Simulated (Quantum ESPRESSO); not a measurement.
# NbRu: geometry relaxation

The run: geometry relaxation of NbRu (2 atoms in the cell). Method and program: Kohn-Sham DFT of a periodic cell, PBEsol, GBRV 1.5 PBEsol, no spin polarisation (Quantum ESPRESSO 7.5).

The structure derives from an entry of the Crystallography Open Database.

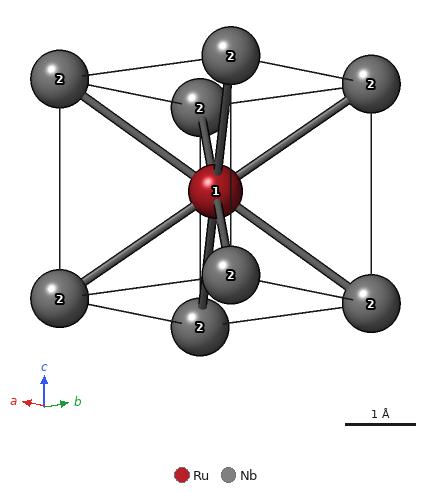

Figure 1. The starting structure (ball-and-stick view of the cell of the calculation, seen at an oblique angle; atoms are numbered from 1 in the order of the input). An atom can appear more than once, as a periodic image.

Key numbers

- outcome: converged
- space group (tolerance 0.01 Å): Cmmm (65)
- electrons treated: 29
- free energy: −4247.5922 eV
- Fermi energy: 20.572 eV
- gap on the k-point mesh: none (metallic)
- pressure: −10.10 GPa
- final volume: 32.28 Å³
- largest force (length of the vector): under 0.001 eV/Å
- hardware: 2 threads of Arm Neoverse V1, 24 GiB of memory available, shared host
- wall time: 19 s (CPU time 39 s)
- peak memory: 0.22 GiB

Notes

Notes on the run: negative rho. The cell is under a tension of 10.1 GPa at this level, so it is not at its volume of zero pressure.

Input file
```
&CONTROL
  calculation = 'relax'
  prefix = 'pwscf'
  outdir = './tmp'
  pseudo_dir = './pseudo'
  tprnfor = .true.
  tstress = .true.
  disk_io = 'low'
  nstep = 40
  forc_conv_thr = 0.0004
  etot_conv_thr = 1d-05
/
&SYSTEM
  ibrav = 0
  A = 3.1840398
  nat = 2
  ntyp = 2
  ecutwfc = 45
  ecutrho = 360
  nbnd = 22
  occupations = 'smearing'
  smearing = 'fd'
  degauss = 0.00367493
/
&ELECTRONS
  conv_thr = 4d-10
  electron_maxstep = 120
  mixing_beta = 0.5
/
&IONS
  ion_dynamics = 'bfgs'
/
ATOMIC_SPECIES
Ru   101.0700 ru_pbesol_v1.2.uspp.F.UPF
Nb    92.9064 nb_pbesol_v1.uspp.F.UPF
CELL_PARAMETERS alat
   0.9999875002    0.0049999375    0.0000000000
   0.0049999375    0.9999875002    0.0000000000
   0.0000000000    0.0000000000    0.9999875002
ATOMIC_POSITIONS alat
Ru     0.5024937188    0.5024937188    0.4999937501
Nb     0.0000000000    0.0000000000    0.0000000000
K_POINTS automatic
8 8 8 0 0 0
```

Command:
```bash
OMP_NUM_THREADS=1 mpirun -n 2 pw.x -nk 2 -in pw.in > pw.out
```

What the program printed
```
This program is part of the open-source Quantum ESPRESSO suite
     for quantum simulation of materials; please cite
         "P. Giannozzi et al., J. Phys.:Condens. Matter 21 395502 (2009);
         "P. Giannozzi et al., J. Phys.:Condens. Matter 29 465901 (2017);
         "P. Giannozzi et al., J. Chem. Phys. 152 154105 (2020);
          URL
     in publications or presentations arising from this work. More details at

     Message from routine setup:
     using ibrav=0 with symmetry is DISCOURAGED, use correct ibrav instead

     K-points division:     npool     =       2
     Subspace diagonalization in iterative solution of the eigenvalue problem:
     a serial algorithm will be used

     G-vector sticks info
     --------------------
     sticks:   dense  smooth     PW     G-vecs:    dense   smooth      PW
     Sum        1041     513    173                25217     8897    1627

     Using Slab Decomposition

     bravais-lattice index     =            0
     lattice parameter (alat)  =       6.0170  a.u.
     unit-cell volume          =     217.8236 (a.u.)^3
     number of atoms/cell      =            2
     number of atomic types    =            2
     number of electrons       =        29.00
     number of Kohn-Sham states=           22
     kinetic-energy cutoff     =      45.0000  Ry
     charge density cutoff     =     360.0000  Ry
     scf convergence threshold =      4.0E-10
     mixing beta               =       0.5000
     number of iterations used =            8  plain     mixing
     energy convergence thresh.=      1.0E-05
     force convergence thresh. =      4.0E-04
     Exchange-correlation= SLA  PW   PSX  PSC
                           (   1   4  10   8   0   0   0)
     nstep                     =           40

     celldm(1)=   6.016963  celldm(2)=   0.000000  celldm(3)=   0.000000
     celldm(4)=   0.000000  celldm(5)=   0.000000  celldm(6)=   0.000000

     crystal axes: (cart. coord. in units of alat)
               a(1) = (   0.999988   0.005000   0.000000 )
               a(2) = (   0.005000   0.999988   0.000000 )
               a(3) = (   0.000000   0.000000   0.999988 )

     reciprocal axes: (cart. coord. in units 2 pi/alat)
               b(1) = (  1.000038 -0.005000  0.000000 )
               b(2) = ( -0.005000  1.000038  0.000000 )
               b(3) = (  0.000000  0.000000  1.000012 )

     PseudoPot. # 1 for Ru read from file:
     ru_pbesol_v1.2.uspp.F.UPF
     Pseudo is Ultrasoft + core correction, Zval = 16.0
     Generated by new atomic code, or converted to UPF format
     Using radial grid of  967 points,  6 beta functions with:
                l(1) =   0
                l(2) =   0
                l(3) =   1
                l(4) =   1
                l(5) =   2
                l(6) =   2
     Q(r) pseudized with  8 coefficients,  rinner =    1.300   1.300   1.300
                                                       1.300   1.300

     PseudoPot. # 2 for Nb read from file:
     nb_pbesol_v1.uspp.F.UPF
     Pseudo is Ultrasoft + core correction, Zval = 13.0
     Generated by new atomic code, or converted to UPF format
     Using radial grid of  887 points,  6 beta functions with:
                l(1) =   0
                l(2) =   0
                l(3) =   1
                l(4) =   1
                l(5) =   2
                l(6) =   2
     Q(r) pseudized with  6 coefficients,  rinner =    1.000   1.000   1.000
                                                       1.000   1.000

     atomic species   valence    mass     pseudopotential
     Ru               16.00   101.07000     Ru( 1.00)
     Nb               13.00    92.90640     Nb( 1.00)

      8 Sym. Ops., with inversion, found

   Cartesian axes

     site n.     atom                  positions (alat units)
         1        Ru     tau(   1) = (   0.5024937   0.5024937   0.4999938  )
         2        Nb     tau(   2) = (   0.0000000   0.0000000   0.0000000  )

     number of k points=   105  Fermi-Dirac smearing, width (Ry)=  0.0037

     Number of k-points >= 100: set verbosity='high' to print them.

     Dense  grid:    25217 G-vectors     FFT dimensions: (  40,  40,  40)

     Smooth grid:     8897 G-vectors     FFT dimensions: (  25,  25,  25)

     Check: negative core charge=   -0.000001

     Initial potential from superposition of free atoms

     starting charge      27.9975, renormalised to      29.0000

     negative rho (up, down):  6.851E-02 0.000E+00
     Starting wfcs are   26 randomized atomic wfcs

     Self-consistent Calculation

     iteration #  1     ecut=    45.00 Ry     beta= 0.50
     Davidson diagonalization with overlap
     ethr =  1.00E-02,  avg # of iterations =  3.1

     negative rho (up, down):  6.841E-02 0.000E+00

     total energy              =    -312.05018567 Ry
     estimated scf accuracy    <       0.84027714 Ry

     iteration #  2     ecut=    45.00 Ry     beta= 0.50
     Davidson diagonalization with overlap
     ethr =  2.90E-03,  avg # of iterations =  2.0

     negative rho (up, down):  6.839E-02 0.000E+00

     total energy              =    -312.14845116 Ry
     estimated scf accuracy    <       0.08007774 Ry

     iteration #  3     ecut=    45.00 Ry     beta= 0.50
     Davidson diagonalization with overlap
     ethr =  2.76E-04,  avg # of iterations =  2.8

     negative rho (up, down):  6.904E-02 0.000E+00

     total energy              =    -312.11527715 Ry
     estimated scf accuracy    <       0.94707704 Ry

     iteration #  4     ecut=    45.00 Ry     beta= 0.50
     Davidson diagonalization with overlap
     ethr =  2.76E-04,  avg # of iterations =  2.0

     negative rho (up, down):  6.948E-02 0.000E+00

     total energy              =    -312.19210333 Ry
     estimated scf accuracy    <       0.00109528 Ry

     iteration #  5     ecut=    45.00 Ry     beta= 0.50
     Davidson diagonalization with overlap
     ethr =  3.78E-06,  avg # of iterations =  3.4

     negative rho (up, down):  6.939E-02 0.000E+00

     total energy              =    -312.19222220 Ry
     estimated scf accuracy    <       0.00049544 Ry

     iteration #  6     ecut=    45.00 Ry     beta= 0.50
     Davidson diagonalization with overlap
     ethr =  1.71E-06,  avg # of iterations =  1.2

     negative rho (up, down):  6.925E-02 0.000E+00

     total energy              =    -312.19226927 Ry
     estimated scf accuracy    <       0.00000372 Ry

     iteration #  7     ecut=    45.00 Ry     beta= 0.50
     Davidson diagonalization with overlap
     ethr =  1.28E-08,  avg # of iterations =  4.0

     negative rho (up, down):  6.922E-02 0.000E+00

     total energy              =    -312.19227067 Ry
     estimated scf accuracy    <       0.00000158 Ry

     iteration #  8     ecut=    45.00 Ry     beta= 0.50
     Davidson diagonalization with overlap
     ethr =  5.46E-09,  avg # of iterations =  2.0

     negative rho (up, down):  6.918E-02 0.000E+00

     total energy              =    -312.19227095 Ry
     estimated scf accuracy    <       0.00000004 Ry

     iteration #  9     ecut=    45.00 Ry     beta= 0.50
     Davidson diagonalization with overlap
     ethr =  1.38E-10,  avg # of iterations =  2.0

     negative rho (up, down):  6.918E-02 0.000E+00

     total energy              =    -312.19227096 Ry
     estimated scf accuracy    <          4.3E-09 Ry

     iteration # 10     ecut=    45.00 Ry     beta= 0.50
     Davidson diagonalization with overlap
     ethr =  1.47E-11,  avg # of iterations =  2.0

     negative rho (up, down):  6.918E-02 0.000E+00

     End of self-consistent calculation

     Number of k-points >= 100: set verbosity='high' to print the bands.

     the Fermi energy is    20.5723 ev

!    total energy              =    -312.19227096 Ry
     estimated scf accuracy    <          1.2E-10 Ry
     smearing contrib. (-TS)   =      -0.00233780 Ry
     internal energy E=F+TS    =    -312.18993316 Ry

     The total energy is F=E-TS. E is the sum of the following terms:
     one-electron contribution =     -59.57532987 Ry
     hartree contribution      =      47.25705028 Ry
     xc contribution           =     -44.01607974 Ry
     ewald contribution        =    -255.85557383 Ry

     convergence has been achieved in  10 iterations

     negative rho (up, down):  6.918E-02 0.000E+00

     Forces acting on atoms (cartesian axes, Ry/au):

     atom    1 type  1   force =     0.00000000    0.00000000    0.00000000
     atom    2 type  2   force =     0.00000000    0.00000000    0.00000000

     Total force =     0.000000     Total SCF correction =     0.000000

     Computing stress (Cartesian axis) and pressure

     negative rho (up, down):  6.918E-02 0.000E+00
          total   stress  (Ry/bohr**3)                   (kbar)     P=     -100.97
  -0.00068586  -0.00004267   0.00000000         -100.89       -6.28        0.00
  -0.00004267  -0.00068586   0.00000000           -6.28     -100.89        0.00
   0.00000000   0.00000000  -0.00068746            0.00        0.00     -101.13

     BFGS Geometry Optimization
     Energy error            =      0.0E+00 Ry
     Gradient error          =      0.0E+00 Ry/Bohr

     bfgs converged in   1 scf cycles and   0 bfgs steps
     (criteria: energy <  1.0E-05 Ry, force <  4.0E-04 Ry/Bohr)

     End of BFGS Geometry Optimization

     Final energy             =    -312.1922709618 Ry
Begin final coordinates

ATOMIC_POSITIONS (alat)
Ru               0.5024937188        0.5024937188        0.4999937501
Nb               0.0000000000        0.0000000000        0.0000000000
End final coordinates

=------------------------------------------------------------------------------=
   JOB DONE.
=------------------------------------------------------------------------------=
```

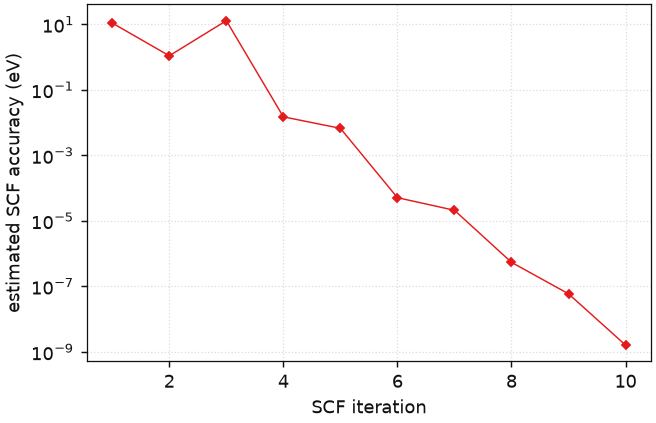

Figure 2. Convergence of the self-consistent field: estimated SCF accuracy against the iteration. The field takes 10 iterations in all.
